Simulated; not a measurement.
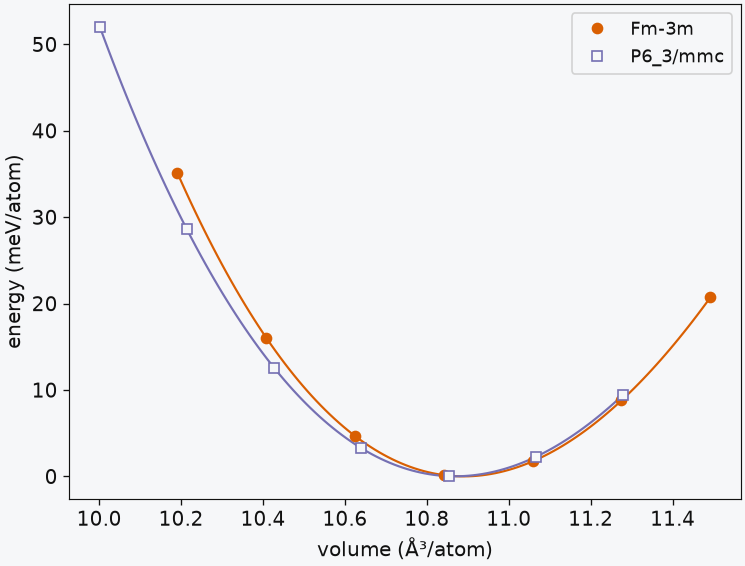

Plotted: energy against volume, with one curve for each structure, for Co. Each energy curve has its own zero, so the curves don't rank the structures.

How it was computed, with an electronic-structure code: all-electron LAPW DFT, collinear spins; energies at scaled volumes of the given cell, shape and fractions fixed, counted from the fit's minimum, third-order Birch-Murnaghan fit. Level: PBE, collinear spin.

```
       setting                                   value
   occupations                             Fermi–Dirac
smearing width                                 0.05 eV
    potentials  all electron LAPW, scalar relativistic
```

Settings that differ: Fm-3m: k mesh 13×13×13; P6_3/mmc: k mesh 12×12×7.

Order the curves by fitted bulk modulus, smallest first.

Answer. P6_3/mmc 208.3, Fm-3m 220.9 GPa.

The computed values:

Fm-3m:
```
volume (Å³/atom)  energy (meV/atom)
           10.19              35.10
           10.41              16.04
           10.62               4.67
           10.84               0.14
           11.06               1.74
           11.28               8.81
           11.49              20.71
```

P6_3/mmc:
```
volume (Å³/atom)  energy (meV/atom)
           10.00              52.04
           10.21              28.58
           10.43              12.56
           10.64               3.26
           10.85               0.02
           11.07               2.24
           11.28               9.39
```

Timing: of two timed runs behind this (PBE equation of state), the shorter took 47 s of wall time and the longer 2.7 min, on 2 threads of Arm Neoverse V1 or Intel Xeon Platinum 8488C (Sapphire Rapids). The hosts were shared, so the times are rough. The program was a development build.
